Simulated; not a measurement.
# SiO2: geometry relaxation (part 2 of 2)

The same run, continued: SiO2 (P3₂21, 9 atoms in the cell); DFT PBE+D3(BJ), scalar-relativistic, plane waves, PAW, no spin polarisation; cutoff 420 eV, 6×6×4 k-mesh, Gaussian smearing of 0.1 eV. The structure derives from an entry of the Crystallography Open Database.

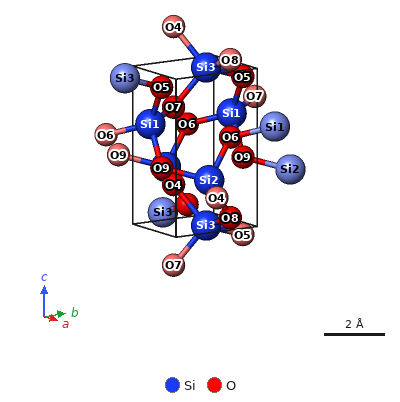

Figure 1. The geometry at step 8 of the log (ball-and-stick view of the cell of the calculation, seen slightly off an axis; neighbours outside the cell are drawn fainter; atoms are numbered from 1 in the order of the input).

### Output, continued
```
--- Per-component energies (eV) ---
  E_band       = -201.697411
  E_kinetic    = 1205.860881
  E_local      = -2906.622219  (includes V_loc(G=0)·N_el)
  E_nonlocal   = 359.969016
  E_hartree    = 1039.698418
  E_xc         = -612.589244
  E_vxc        = -711.041980  (∫ρ·V_xc dr)
  E_paw        = -2493.270377  (= ΣΔE_a)
  E_vpaw       = -229.277024  (= ΣTr[D̂ρ^β])
  E_aug_tail   = 0.015541  (compensation charges beyond the density's cutoff)
  E_ewald      = -1915.237557
  E_disp       = -1.286367  (pairwise vdW)
  E_smearing   = -0.000000  (= −TS)
  E_closure    = -0.000000  (closes the sum)
  Σ components = -5323.461908   (vs F -5323.461908, Δ=0.00e0)
--- Forces (eV/Å), atoms counted from 1 ---
  atom   1  Si    -0.00274330     0.00000000    -0.00000000
  atom   2  Si     0.00137165    -0.00237577     0.00000000
  atom   3  Si     0.00137165     0.00237577     0.00000000
  atom   4  O     -0.00059459     0.00153339     0.00089218
  atom   5  O     -0.00103066    -0.00128162     0.00089218
  atom   6  O      0.00162525    -0.00025176     0.00089218
  atom   7  O      0.00162525     0.00025176    -0.00089218
  atom   8  O     -0.00059459    -0.00153339    -0.00089218
  atom   9  O     -0.00103066     0.00128162    -0.00089218
  max |Σ_I F_I| component: 5.57e-17 eV/Å
--- Stress (GPa, compression-positive) ---
        0.090947       0.000000      -0.000000
       -0.000000       0.090947      -0.000000
       -0.000000      -0.000000       0.115354
  P = ⅓ Tr σ = 0.0991 GPa (0.991 kbar)
--- Band table (eV; the first three rows and the last of 24) ---
  k-point 0: bands = ["-16.7587", "-15.2568", "-15.2568", "-14.6113", "-14.6113", "-14.6015", "-5.5414", "-5.5414", "-2.7830", "-2.7476", "-2.5502", "-2.5502", "-0.3349", "-0.3349", "-0.0737", "0.1613", "1.1551", "1.1551", "1.1901", "1.5172", "1.5172", "1.7286", "2.2630", "2.2630", "8.3784", "11.7395", "11.7395", "12.3208", "12.3208", "13.5095", "14.0347", "14.7349", "14.8264"]
  k-point 1: bands = ["-16.6377", "-15.7990", "-14.8209", "-14.6178", "-14.6054", "-14.5978", "-6.3084", "-4.5313", "-3.0096", "-2.8290", "-2.8045", "-2.1868", "-0.4229", "-0.0938", "-0.0087", "0.3540", "0.8755", "1.0192", "1.1058", "1.1458", "1.4379", "1.8946", "2.3501", "2.4259", "8.9849", "11.5808", "11.6585", "11.7879", "12.7677", "13.2019", "13.7153", "14.4015", "14.4889"]
  k-point 2: bands = ["-16.2961", "-16.2961", "-14.6505", "-14.6136", "-14.6136", "-14.5908", "-6.5958", "-3.5932", "-3.5932", "-2.9195", "-2.9195", "-1.9887", "-0.1306", "-0.1306", "-0.0312", "0.5881", "0.5881", "0.8199", "0.8199", "1.1418", "1.3094", "2.2527", "2.2527", "2.4686", "10.3473", "10.3473", "11.5974", "12.1351", "12.1351", "13.2294", "14.0042", "14.0377", "14.0377"]
  k-point 23: bands = ["-16.1671", "-15.5525", "-15.5525", "-14.7147", "-14.6690", "-14.6690", "-5.0087", "-5.0087", "-3.8922", "-2.4519", "-2.4519", "-2.3141", "-0.6734", "-0.2063", "-0.2063", "0.6563", "0.6563", "0.7020", "1.5507", "1.6277", "1.6277", "1.8100", "1.9943", "1.9943", "11.2349", "12.1403", "12.1403", "12.4913", "12.4913", "12.7081", "13.4647", "13.4647", "14.1361"]
--- Relaxed structure (14 steps of the walk, 14 accepted, 1 SCFs on fresh bases) ---
  F+E_penalty+E_count = -5323.46190821 eV   max|allowed force component| = 2.743e-3 eV/Å   (the final SCF, on the basis selected at the relaxed cell)
  cell:  # Å, volume = 113.3056 Å³
    - [4.913511991532965, -2.8870319857458337e-11, -4.890835921828096e-30]
    - [-2.45675599574148, 4.255226206481452, 7.623966074639793e-19]
    - [6.294234631221713e-32, 9.684247794565265e-19, 5.41922032075048]
  atoms:
    - { symbol: Si, position: [0.46600320656281413, 5.215207294322815e-18, 0.6666666666666667] }
    - { symbol: Si, position: [2.7717644816635784e-17, 0.46600320656281424, 0.33333333333333337] }
    - { symbol: Si, position: [0.5339967934371859, 0.5339967934371858, -1.7184070211032735e-18] }
    - { symbol: O, position: [0.27410596591807457, 0.41000499141770386, 0.22035434332380033] }
    - { symbol: O, position: [0.589995008582296, -0.13589902549962934, 0.8870210099904667] }
    - { symbol: O, position: [1.1358990254996295, 0.7258940340819257, 0.5536876766571336] }
    - { symbol: O, position: [0.4100049914177039, 0.2741059659180745, 0.7796456566761997] }
    - { symbol: O, position: [-0.13589902549962923, 0.5899950085822963, 0.11297899000953318] }
    - { symbol: O, position: [0.7258940340819253, 1.1358990254996293, 0.4463123233428666] }
```

### Trajectory as extended XYZ (Å, eV, eV/Å), 15 frames, from step=1 to step=15
```
9
Lattice="4.9130 0.0000 0.0000 -2.4565 4.2548 0.0000 0.0000 0.0000 5.4046" Properties=species:S:1:pos:R:3:forces:R:3 step=1 energy=-5279.65071 pressure_GPa=109.83
Si    2.3027    0.0000    3.6031  -33.4918   0.0000   0.0000
Si   -1.1514    1.9942    1.8015   16.7459 -29.0048   0.0000
Si    1.3051    2.2606    0.0000   16.7459  29.0048   0.0000
O     1.3951    1.1314    0.6464    6.2920 -21.9437  17.7859
O     3.2357    0.6425    4.2495   15.8578  16.4209  17.7859
O     2.7388    2.4810    2.4479  -22.1498   5.5228  17.7859
O     0.2823    1.7738    4.7582  -22.1498  -5.5228 -17.7859
O    -1.0615    3.1235    1.1551    6.2920  21.9437 -17.7859
O     0.7792    3.6123    2.9567   15.8578 -16.4209 -17.7859
9
Lattice="5.0279 0.0000 0.0000 -2.5139 4.3543 0.0000 0.0000 0.0000 5.5834" Properties=species:S:1:pos:R:3:forces:R:3 step=2 energy=-5296.74172 pressure_GPa=35.40
Si    2.1566    0.0000    3.7223   -9.8106   0.0000   0.0000
Si   -1.0783    1.8676    1.8611    4.9053  -8.4963   0.0000
Si    1.4357    2.4866    0.0000    4.9053   8.4963   0.0000
O     1.4921    1.2917    0.8034    2.2616  -7.0099   8.4909
O     3.1632    0.6464    4.5257    4.9400   5.4636   8.4909
O     2.8865    2.4162    2.6646   -7.2016   1.5464   8.4909
O     0.3726    1.9381    4.7800   -7.2016  -1.5464  -8.4909
O    -1.0218    3.0626    1.0577    2.2616   7.0099  -8.4909
O     0.6492    3.7079    2.9188    4.9400  -5.4636  -8.4909
9
Lattice="4.9723 0.0000 0.0000 -2.4862 4.3062 0.0000 0.0000 0.0000 5.7600" Properties=species:S:1:pos:R:3:forces:R:3 step=3 energy=-5303.45327 pressure_GPa=-0.41
Si    2.0610    0.0000    3.8400   -0.4309   0.0000   0.0000
Si   -1.0305    1.7849    1.9200    0.2155  -0.3732   0.0000
Si    1.4556    2.5212    0.0000    0.2155   0.3732   0.0000
O     1.4123    1.3345    1.0131    0.0736  -0.6391   3.6804
O     3.1105    0.5559    4.8530    0.5166   0.3833   3.6804
O     2.9357    2.4158    2.9331   -0.5902   0.2558   3.6804
O     0.4495    1.8903    4.7469   -0.5902  -0.2558  -3.6804
O    -1.0738    2.9717    0.9069    0.0736   0.6391  -3.6804
O     0.6243    3.7503    2.8269    0.5166  -0.3833  -3.6804
9
Lattice="4.8637 0.0000 0.0000 -2.4319 4.2121 0.0000 0.0000 0.0000 5.8570" Properties=species:S:1:pos:R:3:forces:R:3 step=4 energy=-5306.82614 pressure_GPa=-21.08
Si    1.9884    0.0000    3.9047    2.2130   0.0000   0.0000
Si   -0.9942    1.7220    1.9523   -1.1065   1.9166   0.0000
Si    1.4377    2.4901    0.0000   -1.1065  -1.9166   0.0000
O     1.2879    1.3402    1.2058   -1.3589   1.7923   0.6694
O     3.0591    0.4453    5.1105   -0.8727  -2.0730   0.6694
O     2.9486    2.4266    3.1582    2.2317   0.2807   0.6694
O     0.5167    1.7855    4.6512    2.2317  -0.2807  -0.6694
O    -1.1439    2.8719    0.7465   -1.3589  -1.7923  -0.6694
O     0.6272    3.7668    2.6989   -0.8727   2.0730  -0.6694
9
Lattice="4.6456 0.0000 0.0000 -2.3228 4.0232 0.0000 0.0000 0.0000 5.7918" Properties=species:S:1:pos:R:3:forces:R:3 step=5 energy=-5309.93883 pressure_GPa=-33.56
Si    1.8794    0.0000    3.8612    1.3679   0.0000   0.0000
Si   -0.9397    1.6276    1.9306   -0.6839   1.1846   0.0000
Si    1.3831    2.3956    0.0000   -0.6839  -1.1846   0.0000
O     1.1209    1.2835    1.3673   -2.8236   2.5926  -1.0086
O     2.9736    0.3290    5.2285   -0.8335  -3.7416  -1.0086
O     2.8739    2.4107    3.2979    3.6570   1.1490  -1.0086
O     0.5511    1.6125    4.4245    3.6570  -1.1490   1.0086
O    -1.2018    2.7397    0.5633   -2.8236  -2.5926   1.0086
O     0.6508    3.6942    2.4939   -0.8335   3.7416   1.0086
9
Lattice="4.4059 0.0000 0.0000 -2.2029 3.8156 0.0000 0.0000 0.0000 5.6536" Properties=species:S:1:pos:R:3:forces:R:3 step=6 energy=-5313.78497 pressure_GPa=-34.87
Si    1.7652    0.0000    3.7691   -0.0814   0.0000   0.0000
Si   -0.8826    1.5287    1.8845    0.0407  -0.0705   0.0000
Si    1.3203    2.2869    0.0000    0.0407   0.0705   0.0000
O     0.9461    1.2068    1.4815   -3.5245   2.7498  -2.1247
O     2.8877    0.2160    5.2506   -0.6191  -4.4272  -2.1247
O     2.7750    2.3928    3.3660    4.1436   1.6774  -2.1247
O     0.5721    1.4228    4.1722    4.1436  -1.6774   2.1247
O    -1.2568    2.6088    0.4031   -3.5245  -2.7498   2.1247
O     0.6847    3.5996    2.2876   -0.6191   4.4272   2.1247
9
Lattice="4.1684 0.0000 0.0000 -2.0842 3.6099 0.0000 0.0000 0.0000 5.4738" Properties=species:S:1:pos:R:3:forces:R:3 step=7 energy=-5315.24777 pressure_GPa=-4.37
Si    1.6402    0.0000    3.6492    2.1047   0.0000   0.0000
Si   -0.8201    1.4204    1.8246   -1.0524   1.8228   0.0000
Si    1.2641    2.1895    0.0000   -1.0524  -1.8228   0.0000
O     0.7663    1.1347    1.5579   -0.3328   2.5250  -4.0276
O     2.8025    0.0963    5.2072   -2.0203  -1.5507  -4.0276
O     2.6837    2.3789    3.3825    2.3531  -0.9743  -4.0276
O     0.5995    1.2310    3.9159    2.3531   0.9743   4.0276
O    -1.3179    2.4752    0.2667   -0.3328  -2.5250   4.0276
O     0.7183    3.5136    2.0913   -2.0203   1.5507   4.0276
9
Lattice="4.2353 0.0000 0.0000 -2.1176 3.6679 0.0000 0.0000 0.0000 5.3268" Properties=species:S:1:pos:R:3:forces:R:3 step=8 energy=-5319.97220 pressure_GPa=0.07
Si    1.7348    0.0000    3.5512    1.4303   0.0000   0.0000
Si   -0.8674    1.5024    1.7756   -0.7151   1.2387   0.0000
Si    1.2502    2.1655    0.0000   -0.7151  -1.2387   0.0000
O     0.6921    1.2080    1.3577   -0.3575   2.1871  -1.8173
O     2.8431   -0.0047    4.9088   -1.7153  -1.4032  -1.8173
O     2.8178    2.4645    3.1333    2.0729  -0.7839  -1.8173
O     0.7001    1.2034    3.9691    2.0729   0.7839   1.8173
O    -1.4256    2.4598    0.4179   -0.3575  -2.1871   1.8173
O     0.7254    3.6725    2.1935   -1.7153   1.4032   1.8173
9
Lattice="4.3802 0.0000 0.0000 -2.1901 3.7933 0.0000 0.0000 0.0000 5.3383" Properties=species:S:1:pos:R:3:forces:R:3 step=9 energy=-5322.11860 pressure_GPa=6.90
Si    1.8787    0.0000    3.5589    0.4144   0.0000   0.0000
Si   -0.9393    1.6270    1.7794   -0.2072   0.3588   0.0000
Si    1.2508    2.1664    0.0000   -0.2072  -0.3588   0.0000
O     0.5946    1.3689    1.3017   -0.2346   0.8976  -0.4164
O     2.8974   -0.1695    4.8605   -0.6600  -0.6520  -0.4164
O     3.0783    2.5940    3.0811    0.8947  -0.2456  -0.4164
O     0.8882    1.1994    4.0366    0.8947   0.2456   0.4164
O    -1.5955    2.4245    0.4778   -0.2346  -0.8976   0.4164
O     0.7073    3.9628    2.2572   -0.6600   0.6520   0.4164
9
Lattice="4.5994 0.0000 0.0000 -2.2997 3.9832 0.0000 0.0000 0.0000 5.4725" Properties=species:S:1:pos:R:3:forces:R:3 step=10 energy=-5323.10899 pressure_GPa=1.72
Si    2.0591    0.0000    3.6483    0.3953   0.0000   0.0000
Si   -1.0295    1.7832    1.8242   -0.1977   0.3424   0.0000
Si    1.2702    2.2000    0.0000   -0.1977  -0.3424   0.0000
O     0.4950    1.5646    1.3129    0.0767   0.3076  -0.5243
O     2.9969   -0.3536    4.9612   -0.3048  -0.0874  -0.5243
O     3.4071    2.7722    3.1370    0.2280  -0.2203  -0.5243
O     1.1075    1.2110    4.1596    0.2280   0.2203   0.5243
O    -1.8047    2.4186    0.5113    0.0767  -0.3076   0.5243
O     0.6972    4.3368    2.3355   -0.3048   0.0874   0.5243
9
Lattice="4.7959 0.0000 0.0000 -2.3979 4.1534 0.0000 0.0000 0.0000 5.3890" Properties=species:S:1:pos:R:3:forces:R:3 step=11 energy=-5323.33894 pressure_GPa=2.24
Si    2.2101    0.0000    3.5926   -0.6933   0.0000   0.0000
Si   -1.1050    1.9140    1.7963    0.3466  -0.6004   0.0000
Si    1.2929    2.2394    0.0000    0.3466   0.6004   0.0000
O     0.4325    1.7283    1.2688   -0.4805  -0.3738   0.1544
O     3.0829   -0.4896    4.8614    0.5640  -0.2293   0.1544
O     3.6785    2.9147    3.0651   -0.0835   0.6031   0.1544
O     1.2805    1.2387    4.1202   -0.0835  -0.6031  -0.1544
O    -1.9655    2.4250    0.5275   -0.4805   0.3738  -0.1544
O     0.6849    4.6430    2.3238    0.5640   0.2293  -0.1544
9
Lattice="4.9116 0.0000 0.0000 -2.4558 4.2536 0.0000 0.0000 0.0000 5.4582" Properties=species:S:1:pos:R:3:forces:R:3 step=12 energy=-5323.44992 pressure_GPa=-1.01
Si    2.2809    0.0000    3.6388    0.0112   0.0000   0.0000
Si   -1.1404    1.9753    1.8194   -0.0056   0.0097   0.0000
Si    1.3154    2.2783    0.0000   -0.0056  -0.0097   0.0000
O     0.3485    1.7551    1.2028   -0.0976  -0.0671   0.0363
O     3.2174   -0.5758    4.8416    0.1069  -0.0510   0.0363
O     3.8015    3.0742    3.0222   -0.0093   0.1181   0.0363
O     1.3457    1.1793    4.2554   -0.0093  -0.1181  -0.0363
O    -2.1073    2.4985    0.6166   -0.0976   0.0671  -0.0363
O     0.7616    4.8293    2.4360    0.1069   0.0510  -0.0363
9
Lattice="4.9160 0.0000 0.0000 -2.4580 4.2574 0.0000 0.0000 0.0000 5.3964" Properties=species:S:1:pos:R:3:forces:R:3 step=13 energy=-5323.46051 pressure_GPa=0.56
Si    2.2924    0.0000    3.5976   -0.0066   0.0000   0.0000
Si   -1.1462    1.9853    1.7988    0.0033  -0.0057   0.0000
Si    1.3118    2.2721    0.0000    0.0033   0.0057   0.0000
O     0.3383    1.7449    1.1918    0.0338  -0.0056  -0.0085
O     3.2357   -0.5794    4.7894   -0.0120   0.0321  -0.0085
O     3.7999    3.0919    2.9906   -0.0217  -0.0265  -0.0085
O     1.3419    1.1654    4.2046   -0.0217   0.0265   0.0085
O    -2.1197    2.5125    0.6070    0.0338   0.0056   0.0085
O     0.7777    4.8368    2.4058   -0.0120  -0.0321   0.0085
9
Lattice="4.9135 0.0000 0.0000 -2.4568 4.2552 0.0000 0.0000 0.0000 5.4192" Properties=species:S:1:pos:R:3:forces:R:3 step=14 energy=-5323.46048 pressure_GPa=0.02
Si    2.2897    0.0000    3.6128   -0.0028   0.0000   0.0000
Si   -1.1449    1.9829    1.8064    0.0014  -0.0024   0.0000
Si    1.3119    2.2723    0.0000    0.0014   0.0024   0.0000
O     0.3395    1.7447    1.1941   -0.0008   0.0015   0.0011
O     3.2328   -0.5783    4.8070   -0.0009  -0.0014   0.0011
O     3.7979    3.0888    3.0006    0.0017  -0.0001   0.0011
O     1.3412    1.1664    4.2251    0.0017   0.0001  -0.0011
O    -2.1172    2.5106    0.6123   -0.0008  -0.0015  -0.0011
O     0.7761    4.8335    2.4187   -0.0009   0.0014  -0.0011
9
Lattice="4.9135 0.0000 0.0000 -2.4568 4.2552 0.0000 0.0000 0.0000 5.4192" Properties=species:S:1:pos:R:3:forces:R:3 step=15 energy=-5323.46191 pressure_GPa=0.10
Si    2.2897    0.0000    3.6128   -0.0027   0.0000   0.0000
Si   -1.1449    1.9829    1.8064    0.0014  -0.0024   0.0000
Si    1.3119    2.2723    0.0000    0.0014   0.0024   0.0000
O     0.3395    1.7447    1.1941   -0.0006   0.0015   0.0009
O     3.2328   -0.5783    4.8070   -0.0010  -0.0013   0.0009
O     3.7979    3.0888    3.0006    0.0016  -0.0003   0.0009
O     1.3412    1.1664    4.2251    0.0016   0.0003  -0.0009
O    -2.1172    2.5106    0.6123   -0.0006  -0.0015  -0.0009
O     0.7761    4.8335    2.4187   -0.0010   0.0013  -0.0009
```

This output came from the following input.

### Input
```yaml
crystal:
  lattice:
    - [4.9130411043, 0.0, 0.0]
    - [-2.4565205521, 4.2548184061, 0.0]
    - [0.0, 0.0, 5.40463]
  atoms:
    - { symbol: Si, position: [0.4687, 0.0, 0.6666666667] }
    - { symbol: Si, position: [0.0, 0.4687, 0.3333333333] }
    - { symbol: Si, position: [0.5313, 0.5313, 0.0] }
    - { symbol: O, position: [0.4169, 0.2659, 0.1196] }
    - { symbol: O, position: [0.7341, 0.151, 0.7862666667] }
    - { symbol: O, position: [0.849, 0.5831, 0.4529333333] }
    - { symbol: O, position: [0.2659, 0.4169, 0.8804] }
    - { symbol: O, position: [0.151, 0.7341, 0.2137333333] }
    - { symbol: O, position: [0.5831, 0.849, 0.5470666667] }
basis:
  ecutwfc: 420
kpoints:
  mp_grid: { grid: [6, 6, 4] }
hamiltonian:
  xc: pbe
  dispersion: d3bj
scf:
  occupations: { method: gaussian, width: 0.1 }
output:
  forces: true
  stress: true
  eigenvalues: true
relax:
  adjacent_minimum: "off"
  f_tol: 0.05
  max_steps: 80
  cell: { stress_tol: 0.5 }
```

Launched with:
```bash
dft run input.yaml --threads 2 --pin off --max-ram 5120MiB --backend cpu --events-out ev --progress --plain --runs-dir out
```

### Results in brief

- outcome: converged
- space group (tolerance 0.01 Å): P3₂21 (154)
- electrons treated: 48
- free energy: −5323.4619 eV
- Fermi energy: 5.459 eV
- gap on the k-point mesh: 5.84 eV
- pressure: 0.10 GPa
- final volume: 113.31 Å³
- largest force (length of the vector) at the end: 0.003 eV/Å
- final cell: a = 4.914 Å, b = 4.914 Å, c = 5.419 Å, α = 90.00°, β = 90.00°, γ = 120.00°
- hardware: 2 threads of Arm Neoverse V1, 24 GiB of memory available, shared host
- wall time: 79 s (CPU time 2.6 min)
- peak memory: 0.38 GiB
